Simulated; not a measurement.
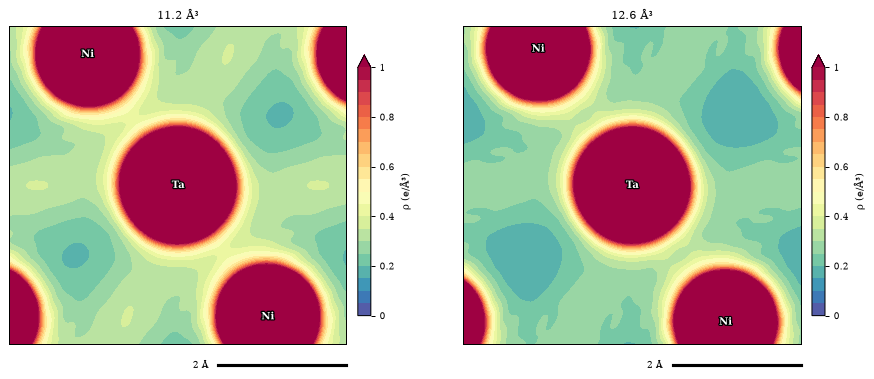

TaNi3. The valence charge density (pseudo) of cells scaled evenly to different volumes (given per atom above each panel), on the (001) plane of each (indices in the axes of the cell below), at one length scale and on one colour scale.

Computed without spin polarisation.

Computed with DFT PBEsol, scalar-relativistic, plane waves, PAW.

The largest cell:

```cif
data_structure
_symmetry_space_group_name_H-M 'P 1'
_symmetry_Int_Tables_number 1
_cell_length_a 4.5722
_cell_length_b 4.5722
_cell_length_c 4.5722
_cell_angle_alpha 132.833
_cell_angle_beta 132.833
_cell_angle_gamma 68.917
_cell_volume 50.46
loop_
_atom_site_label
_atom_site_type_symbol
_atom_site_fract_x
_atom_site_fract_y
_atom_site_fract_z
_atom_site_occupancy
Ta1 Ta 0.00000 0.00000 0.00000 1
Ni1 Ni 0.75000 0.25000 0.50000 1
Ni2 Ni 0.25000 0.75000 0.50000 1
Ni3 Ni 0.50000 0.50000 0.00000 1
```

| volume (Å³/atom) | Ta–Ni contact in the plane (Å) | ρ at its midpoint (e/Å³) | pressure (GPa) | 
| --- | --- | --- | --- |
| 11.19 | 2.486 | 0.412 | 17.5 | 
| 11.90 | 2.538 | ? | ? | 
| 12.62 | 2.587 | 0.331 | −12.5 | 

Estimate the missing row, and compare with the calculation.

Answer. Over the known rows ln ρ falls by 2.17 per Å of Ta–Ni distance (the line through the two), which gives 0.368 e/Å³ at 2.538 Å; the calculation gives 0.362 e/Å³. For the pressure, a straight line in volume between the neighbouring rows gives 2.6 GPa; the calculation gives 0.0, lower because pressure rises ever faster on compression.

Wall time of the runs with 4 atoms in the input: PBEsol fixed-volume relaxation (2 runs), 2.3 to 2.6 min each; PBEsol single point, 3.1 min. They ran on one thread of Arm Neoverse V1. Launch command: `dft run input.yaml --threads 1 --pin off --max-ram 2560MiB --backend cpu --events-out ev --progress --plain --runs-dir out`. This isn't a like-for-like benchmark. The hosts were shared with other jobs. The program was a development build.
